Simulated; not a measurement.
**Single-point calculation of Al$_{2}$O$_{3}$ (part 2 of 2)**

The same run, continued: Al$_{2}$O$_{3}$ (40 atoms in the cell); DFT PBE, scalar-relativistic, plane waves, PAW, no spin polarisation; cutoff 420 eV, 2×2×2 k-mesh, Gaussian smearing of 0.05 eV. The structure derives from a Materials Project entry.

```
SCF converged after 8 iterations
Free energy (F): -22276.417502 eV
Harris-Foulkes:  -22276.417502 eV  (|F-HF|=3.33e-9)
Internal energy: -22276.417502 eV  (E = F + TS)
E sigma→0 (E₀):  -22276.417502 eV
Fermi energy:    4.896804 eV
--- Per-component energies (eV) ---
  E_band       = -702.052417
  E_kinetic    = 4687.282982
  E_local      = -11827.082908  (includes V_loc(G=0)·N_el)
  E_nonlocal   = 1314.718417
  E_hartree    = 4409.822992
  E_xc         = -2432.356471
  E_vxc        = -2755.100016  (∫ρ·V_xc dr)
  E_paw        = -11295.624044  (= ΣΔE_a)
  E_vpaw       = -941.583331  (= ΣTr[D̂ρ^β])
  E_aug_tail   = 0.060775  (compensation charges beyond the density's cutoff)
  E_ewald      = -7133.239244
  E_smearing   = -0.000000  (= −TS)
  E_closure    = -0.000000  (closes the sum)
  Σ components = -22276.417502   (vs F -22276.417502, Δ=0.00e0)
--- Forces (eV/Å), atoms counted from 1 ---
  atom   1  Al     0.08128874    -0.02563343    -0.02512408
  atom   2  Al     0.08128874    -0.02563343    -0.02512408
  atom   3  Al     0.08128874    -0.02563343    -0.02512408
  atom   4  Al     0.08128874    -0.02563343    -0.02512408
  atom   5  Al    -0.08128873    -0.02563344    -0.02512408
  atom   6  Al    -0.08128873    -0.02563344    -0.02512408
  atom   7  Al    -0.08128873    -0.02563344    -0.02512408
  atom   8  Al    -0.08128873    -0.02563344    -0.02512408
  atom   9  Al     0.08100185     0.02589894    -0.02541336
  atom  10  Al     0.08100185     0.02589894    -0.02541336
  atom  11  Al     0.08100185     0.02589894    -0.02541336
  atom  12  Al     0.08100185     0.02589894    -0.02541336
  atom  13  Al    -0.08100186     0.02589893    -0.02541337
  atom  14  Al    -0.08100186     0.02589893    -0.02541337
  atom  15  Al    -0.08100186     0.02589893    -0.02541337
  atom  16  Al    -0.08100186     0.02589893    -0.02541337
  atom  17  O     -0.00000001     0.13971901     0.09985793
  atom  18  O     -0.00000001     0.13971901     0.09985793
  atom  19  O     -0.00000001     0.13971901     0.09985793
  atom  20  O     -0.00000001     0.13971901     0.09985793
  atom  21  O      0.00109421    -0.01081630    -0.02467726
  atom  22  O      0.00109421    -0.01081630    -0.02467726
  atom  23  O      0.00109421    -0.01081630    -0.02467726
  atom  24  O      0.00109421    -0.01081630    -0.02467726
  atom  25  O     -0.00109421    -0.01081630    -0.02467726
  atom  26  O     -0.00109421    -0.01081630    -0.02467726
  atom  27  O     -0.00109421    -0.01081630    -0.02467726
  atom  28  O     -0.00109421    -0.01081630    -0.02467726
  atom  29  O      0.00116440     0.01063104    -0.02454369
  atom  30  O      0.00116440     0.01063104    -0.02454369
  atom  31  O      0.00116440     0.01063104    -0.02454369
  atom  32  O      0.00116440     0.01063104    -0.02454369
  atom  33  O     -0.00116440     0.01063104    -0.02454369
  atom  34  O     -0.00116440     0.01063104    -0.02454369
  atom  35  O     -0.00116440     0.01063104    -0.02454369
  atom  36  O     -0.00116440     0.01063104    -0.02454369
  atom  37  O      0.00000000    -0.13986681     0.09965819
  atom  38  O      0.00000000    -0.13986681     0.09965819
  atom  39  O      0.00000000    -0.13986681     0.09965819
  atom  40  O      0.00000000    -0.13986681     0.09965819
  max |Σ_I F_I| component: 5.08e-5 eV/Å
--- Band table (eV; the first three rows and the last of 6) ---
  k-point 0: bands = ["-15.8983", "-15.3599", "-15.3599", "-15.3140", "-15.3139", "-15.3005", "-15.3005", "-14.7705", "-14.7440", "-14.7373", "-14.7373", "-14.7168", "-14.7168", "-14.7073", "-14.7073", "-14.6318", "-13.1189", "-13.1188", "-13.1024", "-13.1024", "-13.0591", "-13.0397", "-13.0397", "-13.0265", "-3.3864", "-3.3052", "-3.3052", "-3.1200", "-3.1098", "-3.0510", "-3.0510", "-2.7430", "-2.7430", "-2.2383", "-2.2383", "-2.0150", "-2.0149", "-1.8250", "-1.8043", "-1.8043", "-1.6822", "-1.6822", "-1.5752", "-1.5752", "-1.4817", "-1.3074", "-0.8614", "-0.8614", "-0.5868", "-0.5868", "-0.5442", "-0.5441", "-0.5224", "-0.5224", "-0.3927", "-0.3730", "-0.2601", "-0.2600", "-0.1966", "-0.1022", "-0.1022", "0.0991", "0.0991", "0.1974", "0.2702", "0.2702", "0.3628", "0.3629", "0.7390", "0.7390", "0.9273", "0.9273", "1.0073", "1.0479", "1.1449", "1.1449", "1.1878", "1.2905", "1.3599", "1.3600", "1.8725", "1.9956", "1.9957", "2.0156", "2.0156", "2.2426", "2.2426", "2.2494", "2.4904", "2.4904", "2.4944", "2.4944", "2.6345", "2.6345", "2.6783", "2.7208", "7.0728", "9.4692", "9.4692", "10.2961", "10.2961", "10.4572", "10.4572", "10.8602", "10.8602", "10.8776", "10.8776", "11.3221", "11.3221", "11.4078", "11.5726"]
  k-point 1: bands = ["-15.7489", "-15.7489", "-15.4210", "-15.4210", "-15.0291", "-15.0291", "-15.0140", "-15.0140", "-14.9173", "-14.9173", "-14.7448", "-14.7448", "-14.7161", "-14.7161", "-14.5682", "-14.5682", "-13.1276", "-13.1276", "-13.0751", "-13.0751", "-13.0678", "-13.0678", "-13.0320", "-13.0320", "-3.1827", "-3.1827", "-3.1200", "-3.1200", "-3.0795", "-3.0795", "-2.8609", "-2.8609", "-2.7715", "-2.7715", "-2.6364", "-2.6364", "-1.9357", "-1.9357", "-1.8091", "-1.8091", "-1.4751", "-1.4751", "-1.2045", "-1.2045", "-1.0834", "-1.0834", "-1.0541", "-1.0541", "-0.7807", "-0.7807", "-0.7009", "-0.7009", "-0.4070", "-0.4070", "-0.1780", "-0.1780", "-0.1164", "-0.1164", "-0.0883", "-0.0883", "-0.0686", "-0.0686", "-0.0545", "-0.0545", "0.1834", "0.1834", "0.4617", "0.4617", "0.7851", "0.7851", "0.9761", "0.9761", "1.0598", "1.0598", "1.0954", "1.0954", "1.1324", "1.1324", "1.2601", "1.2601", "1.9558", "1.9558", "1.9796", "1.9796", "2.0979", "2.0979", "2.2749", "2.2749", "2.5122", "2.5122", "2.5263", "2.5263", "2.5722", "2.5722", "2.7105", "2.7105", "7.8759", "7.8759", "10.1226", "10.1226", "10.6370", "10.6370", "10.8280", "10.8280", "11.0748", "11.0748", "11.0817", "11.0817", "11.3039", "11.3039", "11.4320"]
  k-point 2: bands = ["-15.7167", "-15.7167", "-15.4686", "-15.4226", "-15.0580", "-15.0579", "-15.0208", "-15.0208", "-14.9248", "-14.9248", "-14.7564", "-14.7564", "-14.6546", "-14.6546", "-14.5929", "-14.5877", "-13.1082", "-13.1082", "-13.0945", "-13.0681", "-13.0680", "-13.0529", "-13.0423", "-13.0423", "-3.3355", "-3.3355", "-3.2082", "-3.2082", "-2.9222", "-2.9222", "-2.8970", "-2.8474", "-2.8100", "-2.8100", "-2.3809", "-2.3809", "-2.2830", "-2.1606", "-1.6828", "-1.5219", "-1.5219", "-1.3957", "-1.0957", "-1.0957", "-1.0327", "-1.0327", "-0.9928", "-0.9928", "-0.7133", "-0.7133", "-0.6962", "-0.5466", "-0.5466", "-0.5000", "-0.4066", "-0.4066", "-0.3091", "-0.3091", "-0.1107", "-0.1106", "-0.0753", "-0.0753", "-0.0423", "0.1720", "0.5448", "0.5448", "0.5523", "0.5523", "0.5526", "0.6649", "0.6913", "0.6913", "0.7747", "0.7747", "0.9073", "1.0477", "1.2010", "1.2010", "1.2328", "1.2328", "2.0614", "2.2009", "2.2009", "2.2024", "2.2024", "2.2490", "2.2490", "2.2911", "2.4870", "2.4935", "2.4935", "2.5085", "2.5570", "2.5570", "2.6032", "2.6032", "8.4580", "8.4580", "9.2715", "9.7087", "10.4126", "10.4127", "10.9707", "10.9707", "11.0138", "11.0139", "11.2193", "11.2193", "11.2381", "11.2381", "11.4843"]
  k-point 5: bands = ["-15.8212", "-15.3711", "-15.3710", "-15.3599", "-15.3599", "-15.3005", "-15.3005", "-14.7999", "-14.7373", "-14.7373", "-14.7240", "-14.7168", "-14.7168", "-14.6901", "-14.6900", "-14.6506", "-13.1842", "-13.1024", "-13.1024", "-13.0397", "-13.0397", "-13.0328", "-13.0320", "-13.0319", "-3.6542", "-3.6542", "-3.4803", "-3.0510", "-3.0510", "-2.7479", "-2.7430", "-2.7430", "-2.6583", "-2.2383", "-2.2383", "-1.8043", "-1.8043", "-1.7479", "-1.7479", "-1.6822", "-1.6822", "-1.5778", "-1.5752", "-1.5752", "-1.3307", "-1.1290", "-1.1289", "-1.0301", "-0.8034", "-0.8033", "-0.6605", "-0.6580", "-0.5868", "-0.5868", "-0.5224", "-0.5224", "-0.1797", "-0.1052", "-0.1052", "-0.1022", "-0.1022", "-0.0565", "0.0991", "0.0991", "0.2524", "0.2702", "0.2702", "0.4887", "0.7390", "0.7390", "0.9274", "0.9274", "0.9490", "0.9490", "1.0931", "1.0932", "1.1448", "1.1448", "1.5424", "1.5529", "1.8107", "2.0155", "2.0155", "2.1124", "2.2426", "2.2426", "2.2814", "2.2815", "2.4944", "2.4944", "2.5002", "2.5221", "2.5758", "2.5759", "2.6345", "2.6345", "8.9108", "9.4692", "9.4692", "9.4902", "9.4903", "9.9491", "10.2961", "10.2961", "10.8776", "10.8776", "10.9317", "10.9318", "11.4349", "11.5619", "11.6986"]
```

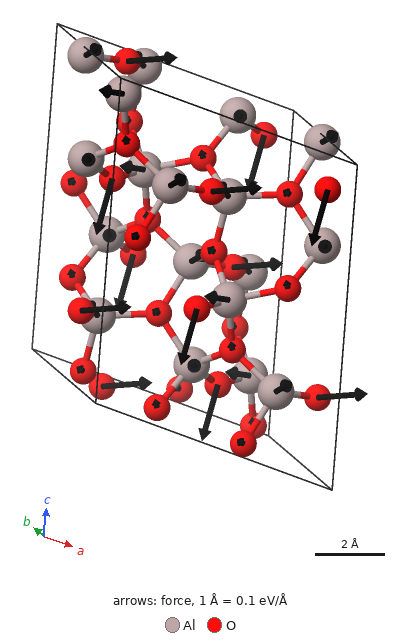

Figure 1. Forces on the atoms as black arrows (ball-and-stick view of the cell of the calculation, seen slightly off an axis). The largest act on O17, O18, O19, O20, O37, O38 and 2 more (0.17 eV/Å); all 16 Al atoms (0.09 eV/Å). Atoms are counted from 1 in the order of the input and aren't labelled in the picture. The geometry is not a stationary point of this energy.

The run behind this (40 atoms in its input) took 1.9 s of wall time on 4 threads of AMD EPYC 9R45 (Zen 5), with a peak memory of 1.8 GiB. Launch command: `dft run input.yaml --threads 4 --pin off --max-ram 10240MiB --backend cpu --events-out ev --progress --plain --runs-dir out`. The host was shared, and the program was a development build.
